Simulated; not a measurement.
Structure data:

```yaml
crystal:
  lattice:
    - [3.48480, 0.00000, 0.00000]
    - [-1.74240, 3.01792, 0.00000]
    - [0.00000, 0.00000, 5.38200]
  atoms:
    - { symbol: Zr, position: [0.00000, 0.00000, 0.00000] }
    - { symbol: S, position: [0.33333, 0.66667, 0.24920] }
    - { symbol: S, position: [0.66667, 0.33333, 0.75080] }
```

Characterise the structure given above.

Answer. Formula: ZrS$_{2}$. The structure has P-3m1 (No. 164) symmetry and a primitive hexagonal lattice. Its structure type: cadmium iodide (CdI₂, 1T) type. Counting shared atoms by their share gives 1 Zr, 2 S, or 3 atoms. The polyhedra are ZrS6 octahedra; they share edges. Zr is surrounded by six S in an octahedral arrangement at 2.42 Å. S is coordinated by three Zr in a trigonal pyramidal arrangement at 2.42 Å. Some metal-metal contacts may not be counted. The contacts within bonding distance build ZrS2 layers parallel to (001).

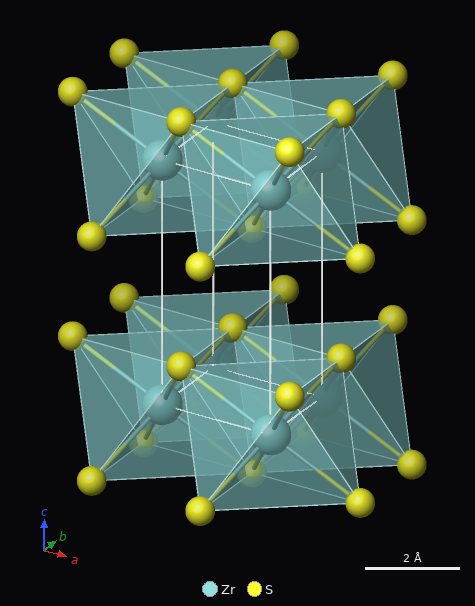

View slightly off an axis, drawn as a polyhedral model. One conventional unit cell is outlined, and atoms on its boundary appear in each equivalent place. A few atoms beyond the faces are included. Colours: zirconium light teal, sulfur yellow.

The initial geometry was a structure as deposited in the Crystallography Open Database. The cell was then strained or its atoms displaced on purpose. It was run through an electronic-structure code as a DFT input.

At this level of theory the cell isn't at rest (compressed, at 22 GPa and forces up to 2.6 eV/Å), so its distances can differ from those at equilibrium, the more so the softer the solid.

Timing: the PBE+D3(BJ) single point behind this (3 atoms in its input) took 13 s of wall time on one thread of AMD EPYC (Zen 3), with a peak memory of 0.39 GiB. Command: `dft run input.yaml --threads 1 --pin off --max-ram 2560MiB --backend cpu --events-out ev --progress --plain --runs-dir out`. The host was shared with other jobs. The program was a development build.
